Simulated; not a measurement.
## Geometry relaxation of Ni2Ge (part 4 of 4)

The same run, continued: Ni2Ge (12 atoms in the cell); DFT r2SCAN, scalar-relativistic, plane waves, PAW, spin-polarised; cutoff 500 eV, 10×6×6 k-mesh, Gaussian smearing of 0.1 eV, collinear spins. The structure derives from a Materials Project entry. It belongs to a series of runs on one base structure; here: 0 of 8 Ni sites taken by Pt, cell and atoms relaxed.

Geometry of the input (Å; fractional positions):
```
-1.9891  3.4452  0.0000
0.0000  0.0000  5.0374
5.9672  3.4452  0.0000
Ni 1.0000  0.2500  0.3333
Ni 0.5000  0.2500  0.8333
Ni 0.5000  0.7500  0.1667
Ni 1.0000  0.7500  0.6667
Ni 0.0000  0.0000  0.0000
Ni 0.5000  0.0000  0.5000
Ni 0.5000  0.5000  0.5000
Ni 0.0000  0.5000  0.0000
Ge 1.0000  0.7500  0.3333
Ge 0.5000  0.7500  0.8333
Ge 0.5000  0.2500  0.1667
Ge 1.0000  0.2500  0.6667
```

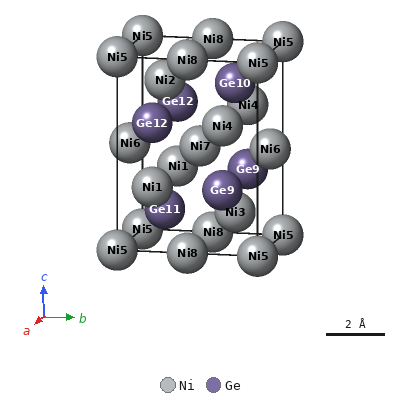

*The geometry at step 2 of the log (spheres-only view of the cell of the calculation, seen slightly off an axis; atoms are numbered from 1 in the order of the input).*

**Output, continued**
```
  k-point 2 ↑: bands = ["-88.9698", "-88.9696", "-88.9693", "-88.9693", "-88.6898", "-88.6897", "-88.6799", "-88.6799", "-47.9645", "-47.9640", "-47.9630", "-47.9628", "-47.9603", "-47.9602", "-47.9593", "-47.9586", "-47.8421", "-47.8406", "-47.8366", "-47.8364", "-47.7012", "-47.6992", "-47.6195", "-47.6180", "-47.6169", "-47.6162", "-47.6104", "-47.6103", "-47.6093", "-47.6073", "-47.5952", "-47.5947", "-7.5170", "-7.5137", "-7.5078", "-7.5065", "-7.4909", "-7.4885", "-7.4860", "-7.4846", "-7.4588", "-7.4556", "-7.4548", "-7.4513", "-7.4512", "-7.4496", "-7.4488", "-7.4481", "-7.4479", "-7.4475", "-7.4455", "-7.4423", "4.8231", "5.8135", "8.5643", "8.7954", "11.5747", "11.7060", "12.4727", "12.7782", "13.1377", "13.2681", "13.4112", "13.6135", "14.1930", "14.2466", "14.4841", "14.4967", "14.5931", "14.6665", "14.7486", "14.8923", "14.9095", "14.9561", "15.0040", "15.2687", "15.7846", "15.8674", "15.9758", "16.0553", "16.0677", "16.0797", "16.2156", "16.4416", "16.5475", "16.6100", "16.6214", "16.6854", "16.7175", "16.7619", "16.8208", "17.0256", "17.1030", "17.1431", "17.3108", "17.3755", "17.3763", "17.4008", "17.7461", "18.0355", "18.4562", "18.9288", "19.3154", "20.2943", "20.3405", "21.1301", "21.3586", "21.7474", "21.7947", "21.9805", "23.1007", "24.0403", "24.0754", "24.5485", "25.2748", "25.5374", "25.5853", "26.1937", "26.3618", "26.9660", "27.0403", "29.1792", "29.3146", "29.5021", "30.5223", "30.5844", "30.7110", "31.2381", "31.6676", "31.8152"]
  k-point 95 ↓: bands = ["-88.9694", "-88.9694", "-88.9694", "-88.9694", "-88.6849", "-88.6849", "-88.6849", "-88.6849", "-47.9621", "-47.9621", "-47.9621", "-47.9621", "-47.9619", "-47.9619", "-47.9619", "-47.9619", "-47.8399", "-47.8399", "-47.8399", "-47.8399", "-47.6472", "-47.6472", "-47.6472", "-47.6472", "-47.6132", "-47.6132", "-47.6132", "-47.6132", "-47.6131", "-47.6131", "-47.6131", "-47.6131", "-7.5067", "-7.5067", "-7.5067", "-7.5067", "-7.4722", "-7.4722", "-7.4722", "-7.4722", "-7.4702", "-7.4702", "-7.4702", "-7.4702", "-7.4537", "-7.4537", "-7.4537", "-7.4537", "-7.4421", "-7.4421", "-7.4421", "-7.4421", "7.7833", "7.7833", "7.7833", "7.7833", "10.5810", "10.5810", "10.5810", "10.5810", "13.8483", "13.8483", "13.8483", "13.8483", "14.0808", "14.0808", "14.0808", "14.0808", "15.0377", "15.0377", "15.0377", "15.0377", "15.1825", "15.1825", "15.1825", "15.1825", "15.7620", "15.7620", "15.7620", "15.7620", "15.8577", "15.8577", "15.8577", "15.8577", "16.4623", "16.4623", "16.4623", "16.4623", "16.5110", "16.5110", "16.5110", "16.5110", "16.8175", "16.8175", "16.8175", "16.8175", "17.1627", "17.1627", "17.1627", "17.1627", "18.9564", "18.9564", "18.9564", "18.9564", "20.7556", "20.7556", "20.7556", "20.7556", "24.3676", "24.3676", "24.3676", "24.3676", "24.8790", "24.8790", "24.8790", "24.8790", "29.6411", "29.6411", "29.6411", "29.6411", "31.0635", "31.0635", "31.0635", "31.0635", "31.4360", "31.4360", "31.4360", "31.4360", "32.3526", "32.3526"]
--- Relaxed structure (1 steps of the walk, 1 accepted, 1 SCFs on fresh bases) ---
  F+E_penalty+E_count = -63976.70743542 eV   max|allowed force component| = 4.873e-4 eV/Å   (the final SCF, on the basis selected at the relaxed cell)
  cell:  # Å, volume = 138.0782 Å³
    - [-1.989070262982511, 3.445170755310097, 0.0]
    - [0.0, 0.0, 5.0373755266]
    - [5.967210788982511, 3.4451707553302917, 0.0]
  atoms:
    - { symbol: Ni, position: [1.0, 0.25, 0.3333333333000001] }
    - { symbol: Ni, position: [0.4999999999999999, 0.25, 0.8333333333] }
    - { symbol: Ni, position: [0.5, 0.7500000000000001, 0.16666666670000005] }
    - { symbol: Ni, position: [1.0, 0.7500000000000001, 0.6666666667000001] }
    - { symbol: Ni, position: [0.0, 0.0, 0.0] }
    - { symbol: Ni, position: [0.5, 0.0, 0.5] }
    - { symbol: Ni, position: [0.5, 0.5, 0.5] }
    - { symbol: Ni, position: [0.0, 0.5, 0.0] }
    - { symbol: Ge, position: [1.0, 0.7500000000000001, 0.3333333333000001] }
    - { symbol: Ge, position: [0.4999999999999999, 0.7500000000000001, 0.8333333333] }
    - { symbol: Ge, position: [0.5, 0.25, 0.16666666670000005] }
    - { symbol: Ge, position: [1.0, 0.25, 0.6666666667000001] }
--- Löwdin populations: 12 sites ---
  site symbol       q [e]    m [muB]
     0     Ni     17.5566     0.0000
     1     Ni     17.5566     0.0000
     2     Ni     17.5566     0.0000
     3     Ni     17.5566     0.0000
     4     Ni     17.5330     0.0000
     5     Ni     17.5330     0.0000
     6     Ni     17.5330     0.0000
     7     Ni     17.5330     0.0000
     8     Ge     14.5667     0.0000
     9     Ge     14.5667     0.0000
    10     Ge     14.5667     0.0000
    11     Ge     14.5667     0.0000
  spilling = 0.006875 (of n_electrons = 200.000000)
```

**File populations.tsv**
```
# site	symbol	l	j	q_up	q_dn
# orbitals = lowdin
# n_electrons = 200.000000
# spilling = 0.006875
0	Ni	0_3S	-	0.994157	0.994157
0	Ni	0_4S	-	0.292922	0.292922
0	Ni	1_3P	-	2.996976	2.996976
0	Ni	2_3D	-	4.494229	4.494229
1	Ni	0_3S	-	0.994157	0.994157
1	Ni	0_4S	-	0.292922	0.292922
1	Ni	1_3P	-	2.996976	2.996976
1	Ni	2_3D	-	4.494229	4.494229
2	Ni	0_3S	-	0.994157	0.994157
2	Ni	0_4S	-	0.292922	0.292922
2	Ni	1_3P	-	2.996976	2.996976
2	Ni	2_3D	-	4.494229	4.494229
3	Ni	0_3S	-	0.994157	0.994157
3	Ni	0_4S	-	0.292922	0.292922
3	Ni	1_3P	-	2.996976	2.996976
3	Ni	2_3D	-	4.494229	4.494229
4	Ni	0_3S	-	0.996531	0.996531
4	Ni	0_4S	-	0.290508	0.290508
4	Ni	1_3P	-	2.998642	2.998642
4	Ni	2_3D	-	4.480795	4.480794
5	Ni	0_3S	-	0.996531	0.996531
5	Ni	0_4S	-	0.290508	0.290508
5	Ni	1_3P	-	2.998642	2.998642
5	Ni	2_3D	-	4.480795	4.480794
6	Ni	0_3S	-	0.996531	0.996531
6	Ni	0_4S	-	0.290508	0.290508
6	Ni	1_3P	-	2.998642	2.998642
6	Ni	2_3D	-	4.480795	4.480794
7	Ni	0_3S	-	0.996531	0.996531
7	Ni	0_4S	-	0.290508	0.290508
7	Ni	1_3P	-	2.998642	2.998642
7	Ni	2_3D	-	4.480795	4.480794
8	Ge	0_4S	-	0.724871	0.724871
8	Ge	1_4P	-	1.559695	1.559695
8	Ge	2_3D	-	4.998802	4.998802
9	Ge	0_4S	-	0.724871	0.724871
9	Ge	1_4P	-	1.559695	1.559695
9	Ge	2_3D	-	4.998802	4.998802
10	Ge	0_4S	-	0.724871	0.724871
10	Ge	1_4P	-	1.559695	1.559695
10	Ge	2_3D	-	4.998802	4.998802
11	Ge	0_4S	-	0.724871	0.724871
11	Ge	1_4P	-	1.559695	1.559695
11	Ge	2_3D	-	4.998802	4.998802
```

**Trajectory as extended XYZ (Å, eV, eV/Å), 2 frames, from step=1 to step=2**
```
12
Lattice="-1.9891 3.4452 0.0000 0.0000 0.0000 5.0374 5.9672 3.4452 0.0000" Properties=species:S:1:pos:R:3:forces:R:3 step=1 energy=-63976.70743 pressure_GPa=0.00
Ni    0.0000    4.5936    1.2593    0.0005   0.0003   0.0000
Ni    3.9781    4.5936    1.2593    0.0005   0.0003   0.0000
Ni    0.0000    2.2968    3.7780   -0.0005  -0.0003   0.0000
Ni    1.9891    5.7420    3.7780   -0.0005  -0.0003   0.0000
Ni    0.0000    0.0000    0.0000    0.0000   0.0000   0.0000
Ni    1.9891    3.4452    0.0000    0.0000   0.0000   0.0000
Ni    1.9891    3.4452    2.5187    0.0000   0.0000   0.0000
Ni    0.0000    0.0000    2.5187    0.0000   0.0000   0.0000
Ge    0.0000    4.5936    3.7780    0.0003   0.0002   0.0000
Ge    3.9781    4.5936    3.7780    0.0003   0.0002   0.0000
Ge    0.0000    2.2968    1.2593   -0.0003  -0.0002   0.0000
Ge    1.9891    5.7420    1.2593   -0.0003  -0.0002   0.0000
12
Lattice="-1.9891 3.4452 0.0000 0.0000 0.0000 5.0374 5.9672 3.4452 0.0000" Properties=species:S:1:pos:R:3:forces:R:3 step=2 energy=-63976.70743 pressure_GPa=0.00
Ni    0.0000    4.5936    1.2593    0.0005   0.0003   0.0000
Ni    3.9781    4.5936    1.2593    0.0005   0.0003   0.0000
Ni    0.0000    2.2968    3.7780   -0.0005  -0.0003   0.0000
Ni    1.9891    5.7420    3.7780   -0.0005  -0.0003   0.0000
Ni    0.0000    0.0000    0.0000    0.0000   0.0000   0.0000
Ni    1.9891    3.4452    0.0000    0.0000   0.0000   0.0000
Ni    1.9891    3.4452    2.5187    0.0000   0.0000   0.0000
Ni    0.0000    0.0000    2.5187    0.0000   0.0000   0.0000
Ge    0.0000    4.5936    3.7780    0.0003   0.0002   0.0000
Ge    3.9781    4.5936    3.7780    0.0003   0.0002   0.0000
Ge    0.0000    2.2968    1.2593   -0.0003  -0.0002   0.0000
Ge    1.9891    5.7420    1.2593   -0.0003  -0.0002   0.0000
```

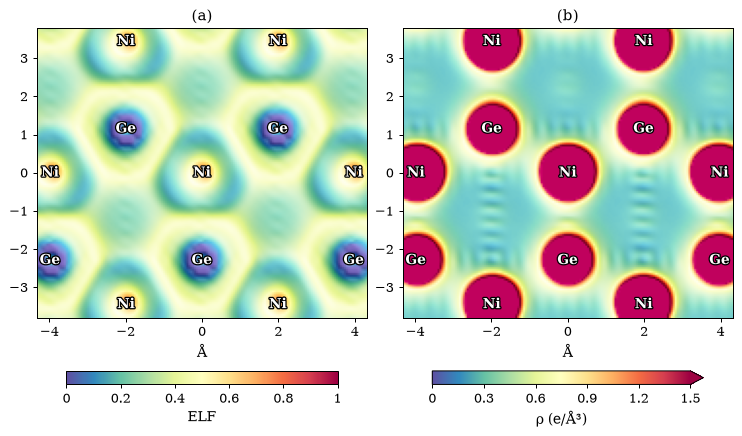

*(a) electron localisation function; (b) valence pseudo-density on the (010) plane of the calculation cell.*

Ni–Ge (2.30 Å): ρ at the midpoint is about 0.51 e/Å³; the ELF is about 0.40 at the midpoint, as expected for nearly free electrons, as in a simple metal. Away from the nuclei the density in this plane falls to 0.19 e/Å³ at its lowest. The strong features right at Ni lie inside the PAW spheres (semicore, d or f shells) and say nothing about bonding. In a PAW calculation such maps are meaningful between the atoms, not at the nuclei.

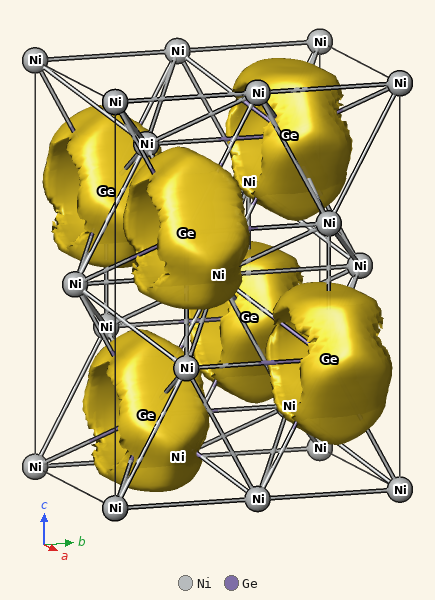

*Isosurface of the electron localisation function at 0.4 (yellow), seen slightly off an axis. Core shells and regions of very low density are left out. Sticks mark near contacts. The outline is the calculation cell.*

Along the contacts the grid gives the following. Ni–Ge (2.30 Å): the ELF is about 0.40 at the midpoint (metallic bonding. Ni–Ni (2.52 Å): the ELF is about 0.20 at the midpoint (no shared electron pair).

**Key numbers**

```csv
quantity,value
outcome,converged
space group (tolerance 0.01 Å),P6₃/mmc (194)
electrons treated,200
free energy,−63976.7074 eV
Fermi energy,18.032 eV
gap on the k-point mesh,none (metallic)
net moment of the cell,0.00 μB
integrated absolute moment,0.00 μB
pressure,0.00 GPa
final volume,138.08 Å³
largest force (length of the vector) at the end,0.001 eV/Å
final cell,"a = 3.978 Å, b = 5.037 Å, c = 6.890 Å, α = 90.00°, β = 90.00°, γ = 90.00°"
hardware,"2 threads of Intel Xeon (Granite Rapids), 32 GiB of memory available, shared host"
wall time,8.6 min (CPU time 17 min)
peak memory,3 GiB
```

**Remarks**

The electronic state found may not be the lowest one. Warnings of the run: starting moments were lost or changed.
